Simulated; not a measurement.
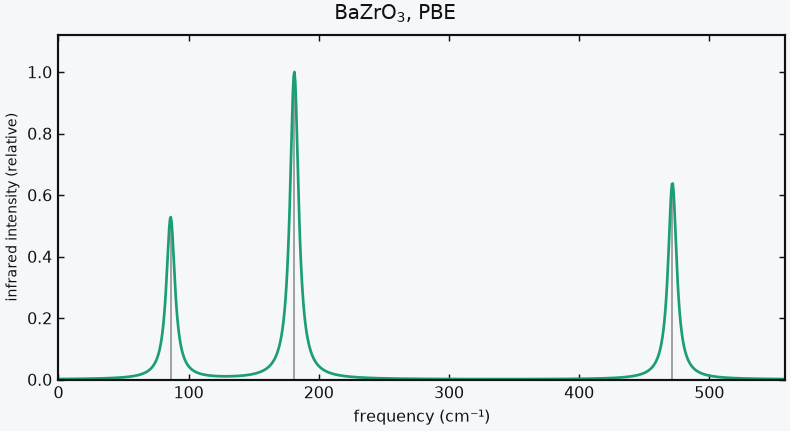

Computed with an electronic-structure code: infrared-active and silent optical phonons at the zone centre of an insulator with atoms at rest in the given cell, intensity summed over the level, zero macroscopic field, imaginary frequencies are negative; PAW. Level: PBE, no spin polarisation.

```tsv
setting	value
wave cutoff	420 eV
k mesh	6×6×6
occupations	fixed
pressure	0 GPa
```

The given structure:
```cif
data_structure
_symmetry_space_group_name_H-M 'P 1'
_symmetry_Int_Tables_number 1
_cell_length_a 4.2272
_cell_length_b 4.2272
_cell_length_c 4.2272
_cell_angle_alpha 90.000
_cell_angle_beta 90.000
_cell_angle_gamma 90.000
_cell_volume 75.53
loop_
_atom_site_label
_atom_site_type_symbol
_atom_site_fract_x
_atom_site_fract_y
_atom_site_fract_z
_atom_site_occupancy
Ba1 Ba 0.00000 0.00000 0.00000 1
Zr1 Zr 0.50000 0.50000 0.50000 1
O1 O 0.00000 0.50000 0.50000 1
O2 O 0.50000 0.00000 0.50000 1
O3 O 0.50000 0.50000 0.00000 1
```

**Figure.** Infrared spectrum of the zone-centre phonons for BaZrO₃, space group Pm-3m (No. 221). Lines are broadened by Lorentzians of 8 cm⁻¹ full width; the spectrum is scaled to its strongest line. These are zero-field (TO) frequencies; inactive modes don't show.

The strongest infrared line is at 181.2 cm⁻¹, followed by 471.7 (64 % of it) and 86.2 (53 % of it).

Run time: the PBE phonon run behind this took 59 s (wall time) on 2 threads of Intel Xeon Platinum 8259CL (Skylake/Cascade Lake), with a peak memory of 1 GiB. Command: `dft run input.yaml --threads 2 --pin off --max-ram 6144MiB --backend cpu --events-out ev --progress --plain --runs-dir out`. The host was shared, so the time is rough. The program was a development build.
